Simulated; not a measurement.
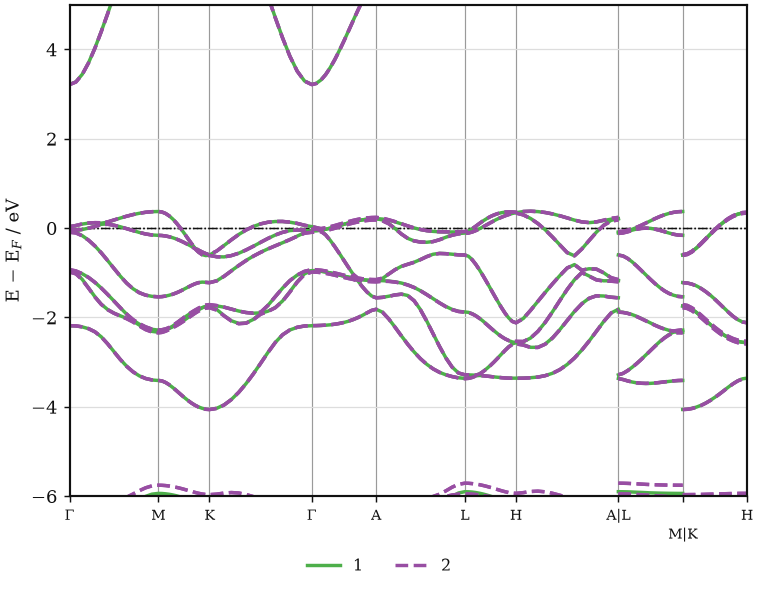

Band structures of CdI2-type CdO2, space group P-3m1 (No. 164), 3 atoms in the cell (a = 3.476 Å, c = 4.148 Å (hexagonal axes)), by two methods on the same cell. Each is counted from its own Fermi level.

Question: Which curve is which? The methods: PBEsol, PBEsol+SOC.

Answer: 1 is PBEsol; 2 is PBEsol+SOC. PBEsol gives a metal and PBEsol+SOC gives a metal. Spin-orbit coupling splits levels that are degenerate without it.

Settings. PBEsol: built-in PAW, no spin polarisation, no spin-orbit coupling, 9×9×7 k mesh, 420 eV cutoff, Fermi-Dirac smearing of 0.05 eV. PBEsol+SOC: built-in PAW, spin-orbit coupling, no magnetisation, 9×9×7 k mesh, 420 eV cutoff, Fermi-Dirac smearing of 0.05 eV.

The cell is at −11 GPa in PBEsol+SOC and −11 GPa in PBEsol. The PAW data sets were made with another functional. The cell comes from a database of computed structures, and whether it is the stable form of this composition wasn't checked.

Wall times with 3 atoms in the input: PBEsol band structure, 6.7 s; PBEsol band structure with spin-orbit coupling, 45 s. They ran on 2 threads of Intel Xeon at 2.5 GHz (Skylake/Cascade Lake). The times give a sense of scale, and aren't a controlled comparison. The hosts were shared, and the program was a development build.
